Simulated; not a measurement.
## W: 6 runs along one coordinate

System: W (Pbcm, 4 atoms in the cell).
Method: Kohn-Sham DFT of a periodic cell, PBE, built-in PAW, no spin polarisation.

The 6 runs differ only in the geometry, by an even scaling of the cell at fixed fractional positions. The structure derives from a Materials Project entry.

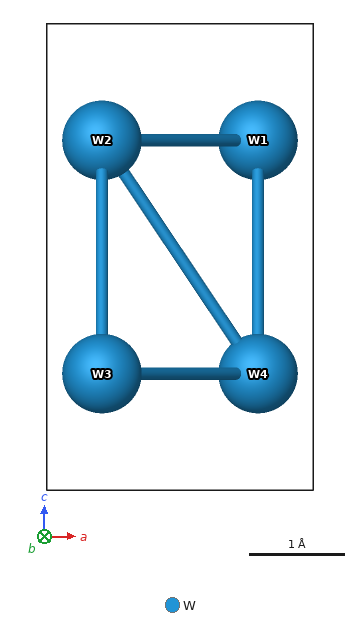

Figure 1. The structure of run 4 (ball-and-stick view of the cell of the calculation, along the b axis; atoms are numbered from 1 in the order of the input).

### Input of run 4
```yaml
crystal:
  lattice:
    - [2.809662, 0.0, 0.0]
    - [0.0, 4.86387, 0.0]
    - [0.0, 0.0, 4.923695]
  atoms:
    - { symbol: W, position: [0.793172, 0.936843, 0.75] }
    - { symbol: W, position: [0.206828, 0.436843, 0.75] }
    - { symbol: W, position: [0.206828, 0.063157, 0.25] }
    - { symbol: W, position: [0.793172, 0.563157, 0.25] }
hamiltonian:
  xc: pbe
  pseudopotentials: { kind: paw }
kpoints:
  mp_grid: { grid: [9, 6, 6] }
scf:
  occupations: { method: fermi_dirac, width: 0.05 }
output:
  forces: true
  stress: true
  eigenvalues: true
```

Command:
```bash
dft run input.yaml --threads 2 --pin off --max-ram 5120MiB --backend cpu --events-out ev --progress --plain --runs-dir out
```

Lattice vectors (Å) and fractional positions of run 4:
```
   2.809662    0.000000    0.000000
   0.000000    4.863870    0.000000
   0.000000    0.000000    4.923695
W   0.793172  0.936843  0.750000
W   0.206828  0.436843  0.750000
W   0.206828  0.063157  0.250000
W   0.793172  0.563157  0.250000
```

Run 3 differs from it as follows:
```diff
-    - [2.809662, 0.0, 0.0]
-    - [0.0, 4.86387, 0.0]
-    - [0.0, 0.0, 4.923695]
+    - [2.7908046399, 0.0, 0.0]
+    - [0.0, 4.8312255936, 0.0]
+    - [0.0, 0.0, 4.8906490714]
```

### Results, with one run withheld

```tsv
run	volume per atom (Å³)	free energy per atom, from the lowest run given (meV)	pressure (GPa)
1	15.812	39.01	16.11
2	16.149	12.60	9.16
3	16.485	?	?
4	16.822	0.00	−2.75
5	17.158	11.21	−7.84
6	17.831	63.03	−16.54
```

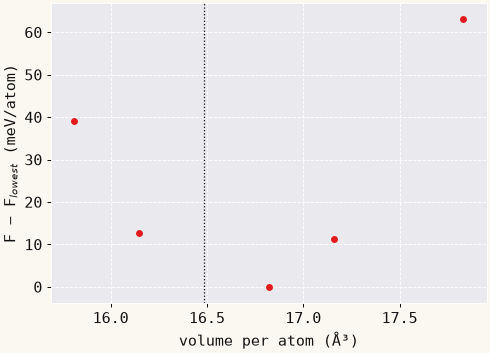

Figure 2. Free energy per atom of the runs given; the dotted line marks run 3.

What should run 3 give?

A cubic polynomial in V^(−2/3) (the Birch–Murnaghan form), fitted to the 5 runs given, misses them by at most 0.02 meV per atom. With x = V^(−2/3) − 0.15288 Å⁻², it reads F = −1.1435 − 1280.7 x + 1.3865e+06 x² + 5.5095e+05 x³ (meV per atom). At run 3 it gives 0.07 meV per atom, and the run itself gives 0.05. The slope of the fit gives a pressure −dF/dV of 2.90 GPa there, and the run prints 2.90 GPa. The fit has its minimum at 16.654 Å³ per atom, where V d²F/dV² gives 279 GPa. Cell shape and fractional positions are held, so this is the stiffness under even scaling; the relaxed bulk modulus wasn't computed.

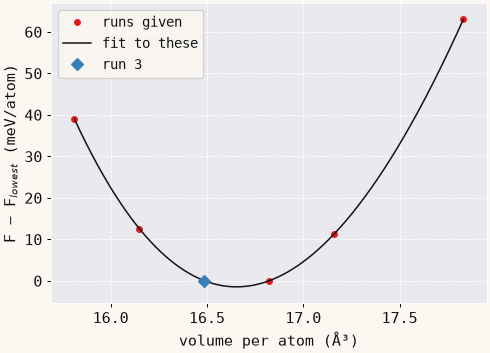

Figure 3. The fit and the withheld run.

### Output, shortened to warnings, some set-up lines, iterations and results (run 3)
```
Basis set: ecut = 420 eV, 1309 PW (Γ), exchange–correlation on 40×72×72 points (8 copies of the dense FFT grid, shifted against one another)
Symmetry: 8 space group operations
k-points: 80 of 324
Initial density: superposition of atomic densities (neutral atoms: chi_scale 0, normalization atom), corrected by the library's trained network
[...]
SCF iter   1: F=—  HF=-41537.319496 eV  |F-HF|=—  |Δ(HF+E_count)|=         —  Δρ=7.20e-3  dr2=2.48e-2  ethr=1.77e-3  ⟨swp⟩=4.8  Hψ=10626  notcnv=0
SCF iter   2: F=—  HF=-41537.315388 eV  |F-HF|=—  |Δ(HF+E_count)|=   4.11e-3  Δρ=4.35e-3  dr2=9.77e-3  ethr=4.43e-5  ⟨swp⟩=1.0  Hψ=3361  notcnv=0
SCF iter   3: F=—  HF=-41537.313036 eV  |F-HF|=—  |Δ(HF+E_count)|=   2.35e-3  Δρ=5.84e-4  dr2=1.73e-4  ethr=1.74e-5  ⟨swp⟩=2.0  Hψ=3635  notcnv=0
SCF iter   4: F=—  HF=-41537.313003 eV  |F-HF|=—  |Δ(HF+E_count)|=   3.35e-5  Δρ=8.97e-5  dr2=2.22e-6  ethr=3.08e-7  ⟨swp⟩=2.5  Hψ=4428  notcnv=0
SCF iter   5: F=—  HF=-41537.312997 eV  |F-HF|=—  |Δ(HF+E_count)|=   5.38e-6  Δρ=1.69e-5  dr2=1.16e-7  ethr=3.97e-9  ⟨swp⟩=2.3  Hψ=4149  notcnv=0
SCF iter   6: F=-41537.312997 eV  HF=-41537.312997 eV  |F-HF|=1.67e-10  |Δ(HF+E_count)|=   2.39e-8  Δρ=2.09e-6  dr2=1.57e-9  ethr=1.79e-10  ⟨swp⟩=5.1  Hψ=9607  notcnv=0
SCF 1 converged in 6 iterations: F = -41537.312997 eV  dr2 = 1.57e-9
SCF converged after 6 iterations
Free energy (F): -41537.312997 eV
Harris-Foulkes:  -41537.312997 eV  (|F-HF|=1.67e-10)
Internal energy: -41537.286405 eV  (E = F + TS)
E sigma→0 (E₀):  -41537.299701 eV
Entropy (-TS):   -0.026592 eV (-6.648 meV/atom)
Fermi energy:    21.339168 eV
--- Per-component energies (eV) ---
  E_band       = -374.208811
  E_kinetic    = 1798.122489
  E_local      = -2541.485795  (includes V_loc(G=0)·N_el)
  E_nonlocal   = 3.579147
  E_hartree    = 909.330620
  E_xc         = -1066.297721
  E_vxc        = -953.280737  (∫ρ·V_xc dr)
  E_paw        = -34250.016352  (= ΣΔE_a)
  E_vpaw       = -499.805026  (= ΣTr[D̂ρ^β])
  E_aug_tail   = -0.000241  (compensation charges beyond the density's cutoff)
  E_ewald      = -6390.518552
  E_smearing   = -0.026592  (= −TS)
  E_closure    = 0.000000  (closes the sum)
  Σ components = -41537.312997   (vs F -41537.312997, Δ=0.00e0)
--- Forces (eV/Å), atoms counted from 1 ---
  atom   1  W     -0.14550117     0.06119231     0.00000000
  atom   2  W      0.14550117     0.06119231     0.00000000
  atom   3  W      0.14550117    -0.06119231     0.00000000
  atom   4  W     -0.14550117    -0.06119231     0.00000000
  max |Σ_I F_I| component: 2.78e-17 eV/Å
--- Stress (GPa, compression-positive) ---
        3.965320       0.000000       0.000000
        0.000000       2.787862       0.000000
        0.000000       0.000000       1.937609
  P = ⅓ Tr σ = 2.8969 GPa (28.969 kbar)
```

Notes: Spin–orbit coupling is left out, which matters for W.

Run times: 6 timed runs behind this (PBE single point; inputs of 4 atoms) took 5.5 to 7.3 s of wall time each (median 6.5 s), on 2 threads of Intel Xeon at 2.5 GHz (Skylake/Cascade Lake). The hosts were shared, and the program was a development build.
